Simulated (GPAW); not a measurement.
# CdS (Greenockite) (P6_3mc) in GPAW: single point with LDA

Aim: the single point of CdS (Greenockite) with LDA.

Everything below comes from runs of GPAW 26.7.0. Logs are shortened: lines on timing, memory, paths and dates and some standing lists are left out, and cuts for length are marked. The log counts tension as positive stress, the text compression.

**Measured values to compare with.**

From “Isotope dependence of band-gap energy”, 2008, arxiv:0807.2152, for a bulk crystal of CdS: band gap 2.5809 ± 0.0002 eV.

The results are compared with them further down.

## Step 1: Starting point

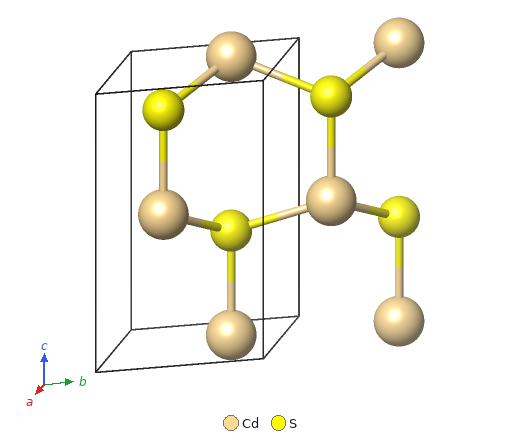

The structure, seen slightly off an axis (cadmium orange, sulfur yellow).

## Step 2: Single point, LDA

The input, run.py:

```python
from ase.dft.bandgap import bandgap
from ase.io import read, write
from ase.units import GPa
from gpaw import GPAW, PW

atoms = read('CdS.xyz')

calc = GPAW(mode=PW(500),
            xc='LDA',
            kpts={'size': (6, 6, 3), 'gamma': True},
            occupations={'name': 'fermi-dirac', 'width': 0.05},
            nbands=31,
            maxiter=120,
            txt='gpaw.txt')
atoms.calc = calc
energy = atoms.get_potential_energy()
forces = atoms.get_forces()
stress = atoms.get_stress()
calc.write('gs.gpw')
write('result.traj', atoms)
print(f'Energy: {energy:.6f} eV')
print('Forces (eV/A):')
print(forces.round(4))
print('Stress (GPa):', (stress / GPa).round(3))
print('Fermi level:', round(calc.get_fermi_level(), 4), 'eV')
print(f'Gap: {bandgap(calc)[0]:.4f} eV, direct: {bandgap(calc, direct=True)[0]:.4f} eV')
```

The input, CdS.xyz:

```xyz
4
Lattice="4.1500000000 0.0000000000 0.0000000000 -2.0750000000 3.5940054257 0.0000000000 0.0000000000 0.0000000000 6.7370000000" Properties=species:S:1:pos:R:3 pbc="T T T"
Cd     2.0750000002      1.1980018084      3.3685000000
Cd    -0.0000000002      2.3960036173      0.0000000000
S      2.0750000002      1.1980018084      5.8948750000
S     -0.0000000002      2.3960036173      2.5263750000
```

Potentials or basis: the program's PAW data sets (release 1.2.1) made for this functional, pw.

Run with:

```sh
OMP_NUM_THREADS=1 python run.py
```

gpaw.txt:

```text
__  _  _
 | _ |_)|_||  |
 |__||  | ||/\| - 26.7.0

Input parameters:
  mode=PW(ecut=500.0),
  kpts=MonkhorstPack(size=(6, 6, 3), gamma=True),
  maxiter=120,
  nbands=31,
  occupations=Occupations(name='fermi-dirac', width=0.05),
  xc=XC(name='LDA')

Diagonalizing LCAO Hamiltonian
Converting LCAO to pw mode

            S

            Cd
        S

        Cd

Atoms  # Å, Bohr magnetons
|   | symbol |         x |        y |        z |    initial magnetic moments |
|---|--------|-----------|----------|----------|-----------------------------|
| 0 |     Cd |  2.075000 | 1.198002 | 3.368500 | ( 0.0000,  0.0000,  0.0000) |
| 1 |     Cd | -0.000000 | 2.396004 | 0.000000 | ( 0.0000,  0.0000,  0.0000) |
| 2 |      S |  2.075000 | 1.198002 | 5.894875 | ( 0.0000,  0.0000,  0.0000) |
| 3 |      S | -0.000000 | 2.396004 | 2.526375 | ( 0.0000,  0.0000,  0.0000) |

Unit cell  # Å
| periodic |         x |        y |        z |  lengths |     angles |
|----------|-----------|----------|----------|----------|------------|
|      yes |  4.150000 | 0.000000 | 0.000000 | 4.150000 |  90.000000 |
|      yes | -2.075000 | 3.594005 | 0.000000 | 4.150000 |  90.000000 |
|      yes |  0.000000 | 0.000000 | 6.737000 | 6.737000 | 120.000000 |

Number of symmetries: 6
Symmetry operations  # r_c * U_cc + t_c -> r_c
|   | kind |            matrix            |
|---|------|------------------------------|
| 0 |  σ   |  1, 1, 0,  0,-1, 0,  0, 0, 1 |
| 1 |  E   |  1, 0, 0,  0, 1, 0,  0, 0, 1 |
| 2 |  C3  |  0, 1, 0, -1,-1, 0,  0, 0, 1 |
| 3 |  σ   |  0,-1, 0, -1, 0, 0,  0, 0, 1 |
| 4 |  σ   | -1, 0, 0,  1, 1, 0,  0, 0, 1 |
| 5 |  C3  | -1,-1, 0,  1, 0, 0,  0, 0, 1 |

BZ-sampling:
  Number of BZ points: 108
  Number of IBZ points: 17

  Monkhorst-Pack size: [6, 6, 3]
  Monkhorst-Pack shift: [0.08333333333333333, 0.08333333333333333, 0.0]

K-points  # in reciprocal-cell coordinates
|     |                                coordinates |     weight |
|-----|--------------------------------------------|------------|
|   0 | (  0.00000000,   0.00000000,   0.00000000) | 0.00925926 |
|   1 | (  0.00000000,   0.00000000,   0.33333333) | 0.01851852 |
|   2 | (  0.16666667,   0.00000000,  -0.33333333) | 0.05555556 |
|   3 | (  0.16666667,   0.00000000,   0.00000000) | 0.05555556 |
|   4 | (  0.16666667,   0.00000000,   0.33333333) | 0.05555556 |
|   5 | (  0.33333333,  -0.16666667,   0.00000000) | 0.05555556 |
|   6 | (  0.33333333,  -0.16666667,   0.33333333) | 0.11111111 |
|   7 | (  0.33333333,   0.00000000,  -0.33333333) | 0.05555556 |
|   8 | (  0.33333333,   0.00000000,   0.00000000) | 0.05555556 |
|   9 | (  0.33333333,   0.00000000,   0.33333333) | 0.05555556 |
| ... |                                            |            |
|  16 | (  0.50000000,   0.50000000,   0.33333333) | 0.05555556 |

Plane wave coefficients: 2563
Cutoff: 500.0 eV

Spin-components: 1 (collinear spins)
Bands:           31
Projectors:      22
Spin-degeneracy: 2
Datatype:        complex128

Parallelization:
  kpt:    1
  domain: 1
  band:   1

Density:
  Valence electrons: 36.0
  Components: 1
  Grid points: [24 24 35]
  Charge: 0.0  # |e|

Potential:
  Grid points: [24 24 35]

species:
  Cd:
    name:    Cadmium
    Z:       48.0
    valence: 12
    core:    36
    charge:  0.0  # [|e|]
    compensation charges:
      type: gauss
      rc: 0.38  # [Å]
      lmax: 2
    cutoffs:
      filter: 2.12  # [Å]
      core: 2.62  # [Å]
    projectors
    | kind |    occ | energy [eV] | rcut [Å] |
    |------|--------|-------------|----------|
    |   5s |  2.000 |      -5.950 |    1.191 |
    |   5p |  0.000 |      -1.328 |    1.228 |
    |   4d | 10.000 |     -11.904 |    1.164 |
    |    s |        |      21.261 |    1.191 |
    |    p |        |      25.883 |    1.228 |
    |    d |        |      15.307 |    1.164 |

    Using partial waves for Cd as LCAO basis

  S:
    name:    Sulfur
    Z:       16.0
    valence: 6
    core:    10
    charge:  0.0  # [|e|]
    compensation charges:
      type: gauss
      rc: 0.24  # [Å]
      lmax: 2
    cutoffs:
      filter: 1.77  # [Å]
      core: 1.66  # [Å]
    projectors
    | kind |    occ | energy [eV] | rcut [Å] |
    |------|--------|-------------|----------|
    |   3s |  2.000 |     -17.278 |    0.974 |
    |   3p |  4.000 |      -7.106 |    0.979 |
    |    s |        |       9.933 |    0.974 |
    |    p |        |      20.105 |    0.979 |
    |    d |        |       0.000 |    0.900 |

    Using partial waves for S as LCAO basis

Reference energy: -325721.101191  # eV

eigensolver:
  PPCG
  Converge bands: occupied
  niter=2

density mixing:
  MSR1-Mixer
  Pratt-step length: 0.05
  Maximum mixing coefficient: 0.75
  Old densities: 10
  SVD Regularization: 0.005
  Good broyden scale: 1.0
  Trust region scale: 1.0
  Backstep threshold: 4.0
  History deletion threshold: 6.0
  Fourier metric: weight=20.0, sigma=0.015

occupation numbers:
  Fermi-Dirac:
    width: 0.0500  # eV

poisson solver:
  ecut: 4000.0  # eV

xc functional:
  name: None

convergence criteria:
- Maximum [total energy] change in last 3 cyles: 0.0005 eV / valence electron
- Maximum integral of absolute [dens]ity change: 0.0001 electrons / valence electron
- Maximum integral of absolute [eigenst]ate change: 4e-08 eV^2 / valence electron
maximum number of iterations: 120

SCF iterations
|iter     | |      energy | eigst |  dens |
|---------|-|-------------|-------|-------|
|iter:   1| |  -16.135972 | -0.41 |       |
|iter:   2| |  -15.930039 | -2.10 | -1.15 |
|iter:   3| |  -15.194516 | -1.43 | -1.19 |
|iter:   4| |  -15.178908 | -3.35 | -1.73 |
|iter:   5| |  -15.175771 | -3.67 | -2.19 |
|iter:   6| |  -15.175754c| -5.19 | -2.91 |
|iter:   7| |  -15.175758c| -6.43 | -3.55 |
|iter:   8| |  -15.175758c| -7.19 | -4.27c|
|iter:   9| |  -15.175758c| -7.96c| -4.90c|

Converged in 9 steps
Energy contributions relative to reference atoms: (reference = -325721.101191)

Energy contributions:
  Kinetic:          26.972466
  Coulomb:         -24.691407
  Zero:              0.191816
  External:          0.000000
  Xc:              -17.648631
  Entropy:          -0.000004
  Spinorbit:         0.000000
  ----------------------------
  Free energy:     -15.175760
  Extrapolated:    -15.175758

dipole moment: (-0.000007, -0.000018, -19.088118)  # |e|*Ang

Fermi level: 3.662
Eigenvalues  # (at kpt = [0.000, 0.000, 0.000])
| band index |      eig [eV] | occ [0-2] |
|------------|---------------|-----------|
|          0 |        -9.124 |     2.000 |
|        ... |               |           |
|         10 |        -3.960 |     2.000 |
|         11 |        -3.625 |     2.000 |
|         12 |        -1.275 |     2.000 |
|         13 |         2.408 |     2.000 |
|         14 |         2.408 |     2.000 |
|         15 |         3.143 |     2.000 |
[... 8 lines left out ...]
|         24 |        10.551 |     0.000 |
|         25 |        10.591 |     0.000 |
|        ... |               |           |
|         30 |        14.747 |     0.000 |

Gap: 0.894 eV
Transition (v -> c):
  (s=0, k=0, n=17, [0.00, 0.00, 0.00]) -> (s=0, k=0, n=18, [0.00, 0.00, 0.00])
No difference between direct/indirect transitions

Forces  # eV/Ang
|        x |       y |        z |
|----------|---------|----------|
| -0.00000 | 0.00000 | -0.05962 |  # Cd   0
|  0.00000 | 0.00000 | -0.06005 |  # Cd   1
|  0.00000 | 0.00000 |  0.05950 |  # S    2
|  0.00000 | 0.00000 |  0.05993 |  # S    3

Stress tensor  # eV/Ang^3
|         x |         y |         z |
|-----------|-----------|-----------|
|  0.023853 |  0.000000 |  0.000000 |
| -0.000000 |  0.023853 | -0.000000 |
|  0.000000 | -0.000000 |  0.020269 |

# Writing to gs.gpw (mode='')
```

Run time: 27 s. Hardware: 1 thread of Arm Neoverse V1, shared host; peak memory 0.18 GiB.

What came out:

| Quantity | Value |
| --- | --- |
| Free energy | -15.1758 eV |
| Pressure | -3.6 GPa |
| Largest force | 0.060 eV/Å |
| Band gap on the k mesh | 0.89 eV, direct |

Forces in eV/Å, atoms in the order of the input:
```
Cd   0.000  0.000 -0.060
Cd   0.000  0.000 -0.060
S    0.000  0.000  0.059
S    0.000  0.000  0.060
```

Stress tensor (GPa, compression positive):
```
-3.82  0.00  0.00
 0.00 -3.82  0.00
 0.00  0.00 -3.25
```

Levels at points of the mesh, in eV from the valence-band top:
```csv
k point,band 14,band 15,band 16,band 17,band 18,band 19,band 20,band 21,band 22,band 23
"(0.00, 0.00, 0.00)",-0.78,-0.78,-0.05,0.00,0.00,0.89,2.52,6.23,6.23,6.56
"(0.50, 0.50, 0.00)",-3.58,-2.70,-1.91,-1.34,-0.75,3.47,3.64,4.89,6.14,6.79
```

Caveat: the cutoff is short for stress and forces, so pressures can be off by a GPa or more.

## Step 3: How close it comes

Step 2. Against the measured gap of CdS, 2.5809 eV (quoted in “Isotope dependence of band-gap energy”, 2008, arxiv:0807.2152), the calculated 0.89 eV is off by -1.69 eV. So large a miss can be the level of theory's own, or it may mean another phase, state or a wrong row. Spin-orbit coupling on Cd is left out. The value is that of LDA, without temperature or zero-point motion. Semilocal functionals fall short of measured gaps as a rule.
